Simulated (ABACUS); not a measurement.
## GaP: geometry relaxation (part 3 of 3)

The same run, continued: GaP (2 atoms in the cell); Kohn-Sham DFT of a periodic cell, PBE, PseudoDojo NC SR 0.5 PBE standard, no spin polarisation (ABACUS 3.10.1); cutoff 1360.57 eV, 7×7×7 k-mesh, fermi-dirac of 0.05 eV. The structure derives from an entry of the Crystallography Open Database.

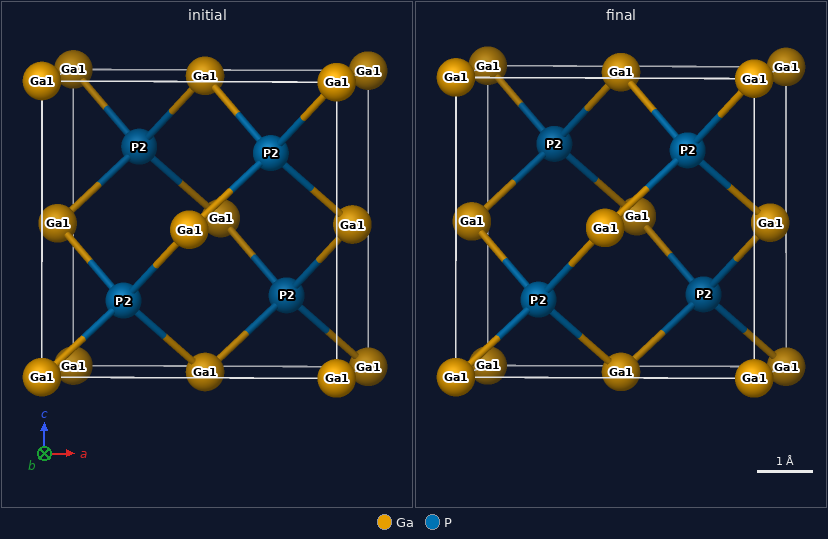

*Before (left) and after (right) the relaxation, at one scale (ball-and-stick view of the cell 4 times as large as that of the calculation, set on its symmetry axes, seen at an oblique angle).*

No atom moves by more than 0.005 Å relative to the cell. The volume changes by +3.7 %, with a = b = c 5.450 → 5.516 Å (+1.2 %). Distances before and after: Ga1–P2 2.360 → 2.389 Å. The space group stays F-43m (No. 216). The energy falls by 6.6 meV per atom in 2 geometry steps. All forces vanish by symmetry, so only the cell relaxes. The pressure goes from 2.97 to −0.01 GPa. (Atoms are counted from 1 in the order of the input.)

The run was set up as follows.

## Input
```
INPUT_PARAMETERS
suffix              GaP
calculation         cell-relax
basis_type          lcao
pseudo_dir          ./
orbital_dir         ./
symmetry            1
dft_functional      pbe
ecutwfc             100
pseudo_rcut         10
nspin               1
nbands              13
ks_solver           genelpa
smearing_method     fd
smearing_sigma      0.00367493
scf_thr             1e-07
scf_nmax            100
mixing_type         broyden
mixing_beta         0.7
cal_force           1
cal_stress          1
out_mul             1
relax_nmax          60
force_thr_ev        0.005
relax_method        cg
out_stru            1
stress_thr          0.5
```

## File STRU
```
ATOMIC_SPECIES
Ga 69.7230 Ga.upf
P 30.9738 P.upf

NUMERICAL_ORBITAL
Ga_confined-atom_8au_3s3p3d1f.orb
P_confined-atom_7au_3s3p2d1f.orb

LATTICE_CONSTANT
1.8897261246

LATTICE_VECTORS
0.0000000000 2.7252500000 2.7252500000
2.7252500000 0.0000000000 2.7252500000
2.7252500000 2.7252500000 0.0000000000

ATOMIC_POSITIONS
Direct

Ga
0.0
1
0.0000000000 0.0000000000 0.0000000000 1 1 1

P
0.0
1
0.7500000000 0.7500000000 0.7500000000 1 1 1
```

## File KPT
```
K_POINTS
0
Gamma
7 7 7 0 0 0
```

Launch command:
```bash
OMP_NUM_THREADS=1 mpirun -np 4 abacus > log
```

## Results in brief

```json
{"quantity": "outcome", "value": "converged"}
{"quantity": "space group (tolerance 0.01 Å)", "value": "F-43m (216)"}
{"quantity": "electrons treated", "value": "18"}
{"quantity": "free energy", "value": "−2270.1618 eV"}
{"quantity": "Fermi energy", "value": "7.927 eV"}
{"quantity": "pressure", "value": "−0.01 GPa"}
{"quantity": "final volume", "value": "41.96 Å³"}
{"quantity": "largest force (length of the vector) at the end", "value": "under 0.001 eV/Å"}
{"quantity": "final cell", "value": "a = 3.901 Å, b = 3.901 Å, c = 3.901 Å, α = 60.00°, β = 60.00°, γ = 60.00°"}
{"quantity": "hardware", "value": "4 threads of Intel Xeon (Sapphire Rapids), 16 GiB of memory available, shared host"}
```

## Remarks

Points of doubt noted for this run: home made orbitals.
